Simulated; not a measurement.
A series of calculations on ZrS$_{2}$ and related structures

## 1. Relaxation

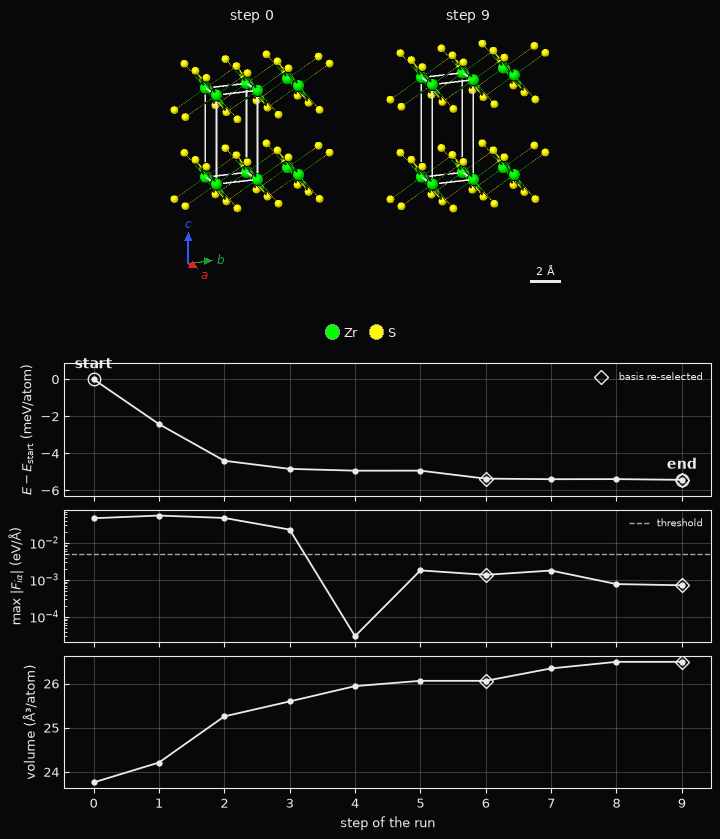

First and last geometry of a relaxation of solid ZrS$_{2}$ (set up in P-3m1), with the history of the run. The picture is a ball-and-stick view of the cell of the calculation, repeated 1 × 2 × 1 with one cell outlined, seen slightly off an axis.

Theory: DFT PBE, scalar-relativistic, plane waves, PAW. Set-up: plane-wave cutoff 420 eV; k-point mesh 12 × 12 × 6; occupations gaussian; smearing width 0.02 eV; no spin polarisation; cell and atoms relaxed; force threshold 0.005 eV/Å; at most 80 steps.

> What do the curves and the structures tell?

It converged. The largest moves relative to the cell, 0.16 Å, are those of S atoms. Zr stays in place. The drawn cell changes as follows: a = b 3.691 → 3.685 Å (−0.2 %), c 6.041 → 6.758 Å (+11.9 %); the volume changes by +11.5 %. The space group stays P-3m1 (No. 164). Over 7 accepted moves (9 points after the start) the energy falls by 5.4 meV per atom. Largest force component: 0.046 eV/Å at the start, 0.00071 eV/Å at the end. The pressure goes from 0.47 to 0.00 GPa. The SCF was repeated twice at an unchanged geometry on a basis and grid sized afresh for the cell, which shifted the energy by 0.4 meV per atom at most.

Limits of the set-up: without a dispersion correction the spacing of layers or molecules that only dispersion holds together is unreliable.

## 2. Relaxation

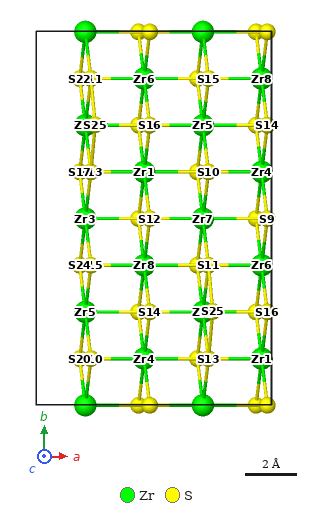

A defect cell of composition Zr8S17, before the relaxation. A ball-and-stick model of the larger cell on standard axes (2 times the calculation's cell) (origin shifted), seen along the c axis.

Case: S interstitial, charge +0, atoms relaxed.

Theory: DFT PBE, scalar-relativistic, plane waves, PAW.

Input
```yaml
crystal:
  lattice:
    - [-1.0e-10, -6.3829682949, 6.757906724]
    - [-1.0e-10, -6.3829682949, -6.757906724]
    - [7.3704169266, 6.3829682948, 0.0]
  atoms:
    - { symbol: Zr, position: [0.875, 0.875, 0.25] }
    - { symbol: Zr, position: [0.5, 0.5, 1.0] }
    - { symbol: Zr, position: [0.75, 0.75, 0.5] }
    - { symbol: Zr, position: [0.375, 0.375, 0.25] }
    - { symbol: Zr, position: [0.0, 0.0, 0.0] }
    - { symbol: Zr, position: [0.625, 0.625, 0.75] }
    - { symbol: Zr, position: [0.25, 0.25, 0.5] }
    - { symbol: Zr, position: [0.125, 0.125, 0.75] }
    - { symbol: S, position: [0.3095084477, 0.5238248857, 0.5] }
    - { symbol: S, position: [0.9345084477, 0.1488248857, 0.25] }
    - { symbol: S, position: [0.1845084477, 0.3988248857, 0.75] }
    - { symbol: S, position: [0.8095084477, 0.0238248857, 0.5] }
    - { symbol: S, position: [0.4345084477, 0.6488248857, 0.25] }
    - { symbol: S, position: [0.0595084477, 0.2738248857, 0.0] }
    - { symbol: S, position: [0.6845084477, 0.8988248857, 0.75] }
    - { symbol: S, position: [0.5595084477, 0.7738248857, 0.0] }
    - { symbol: S, position: [0.8154915523, 0.6011751143, 0.25] }
    - { symbol: S, position: [0.4404915523, 0.2261751143, 1.0] }
    - { symbol: S, position: [0.6904915523, 0.4761751143, 0.5] }
    - { symbol: S, position: [0.3154915523, 0.1011751143, 0.25] }
    - { symbol: S, position: [0.9404915523, 0.7261751143, 0.0] }
    - { symbol: S, position: [0.5654915523, 0.3511751143, 0.75] }
    - { symbol: S, position: [0.1904915523, 0.9761751143, 0.5] }
    - { symbol: S, position: [0.0654915523, 0.8511751143, 0.75] }
    - { symbol: S, position: [0.1373442916, 0.5406390144, -0.0024267825] }
basis:
  ecutwfc: 420
  xc_grid: 2
kpoints:
  mp_grid: { grid: [2, 2, 2], shift: [0.5, 0.5, 0.5] }
hamiltonian:
  xc: pbe
scf:
  occupations: { method: gaussian, width: 0.02 }
output:
  forces: true
  stress: false
  eigenvalues: true
  write_density: true
  write_potential: true
  elf: true
  volumetric_format: npy
relax:
  adjacent_minimum: "off"
  f_tol: 0.02
  max_steps: 60
```

Run as
```bash
dft run input.yaml --threads 4 --pin off --max-ram 8192MiB --backend cpu --events-out ev --progress --plain --runs-dir out
```

Q: Where does the relaxation end?

A: The atom that moves furthest is S25 (1.60 Å roughly along [1 0 1]). Largest moves by element: S 1.60 Å, Zr 0.47 Å. The cell doesn't change. Near-neighbour distances that change, for instance: Zr5–S25 4.519 → 2.498 Å, S14–S25 2.557 → 4.294 Å, S11–S25 2.432 → 3.213 Å, S13–S25 2.459 → 3.211 Å. New near contacts form: Zr5–S25 (4.52 → 2.50 Å). Near contacts open: S11–S25 (2.43 → 3.21 Å), S13–S25 (2.46 → 3.21 Å). Among the angles between lasting bonds that change: Zr5–S21–S25 122.3° → 62.5°, S14–Zr5–S21 180.0° → 160.7°, S10–Zr5–S24 180.0° → 163.0°. After 14 accepted moves (15 points after the start) the energy has fallen by 3.424 eV per cell of the calculation. The largest force component goes from 3 to 0.014 eV/Å. The line search rejected the trial step at point 13 of the run, counted from 0. Cost: 2 min on 4 threads of AMD EPYC 9R14 (Zen 4), with other jobs on the host, peak memory 1.8 GiB.

The end point in the same view:

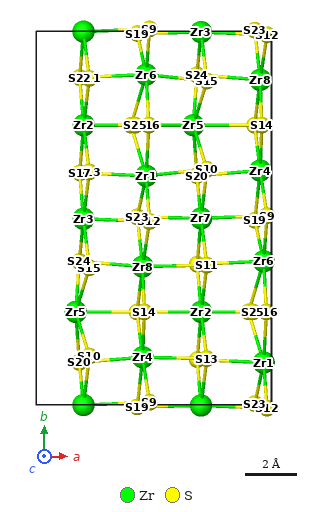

## 3. Path

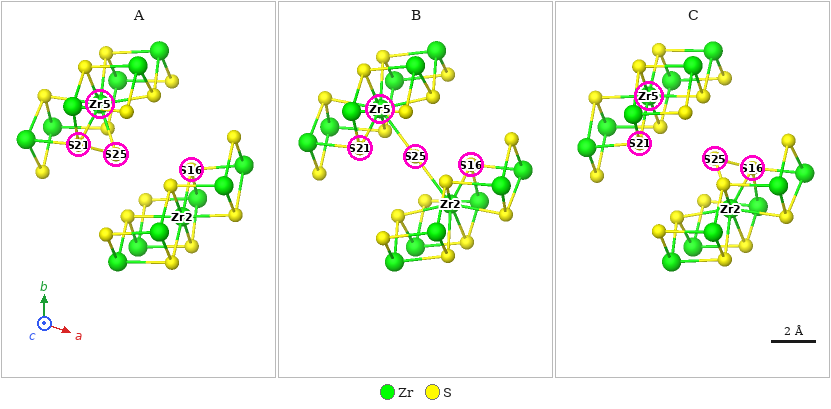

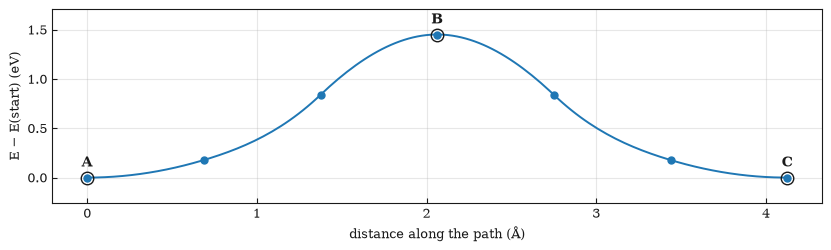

A search for the minimum-energy path of a defect cell of composition Zr$_{8}$S$_{17}$ (25 atoms in the cell) by the nudged elastic band. Images are numbered from 0 (start) to 6 (end). Frames A to C are images 0, 3, 6. A ball-and-stick model of the atoms within 5.4 Å of the middle of the path, seen along the c axis. The atoms that move most are ringed. Bonds to atoms that aren't drawn are left out.

Method: DFT PBE, scalar-relativistic, plane waves, PAW. Run with plane-wave cutoff 420 eV; k-point mesh 2 × 2 × 2; Gaussian smearing 0.02 eV; 5 movable images; climbing image.

Describe the mechanism and the energy profile.

Answer. An S atom travels furthest, 2.46 Å from end to end, along [3 1 0], on a straight line. At the highest image its nearest neighbour (Zr) is 2.71 Å away, against 2.03 Å at the start, and the surrounding atoms stand up to 0.48 Å off the mean of their end positions. Breaking: S–S (2.03 → 4.08 Å). Forming: S–S (4.08 → 2.03 Å). The two ends have the same energy, and the highest point, image 3, lies 1.45 eV above the start. The band is converged.
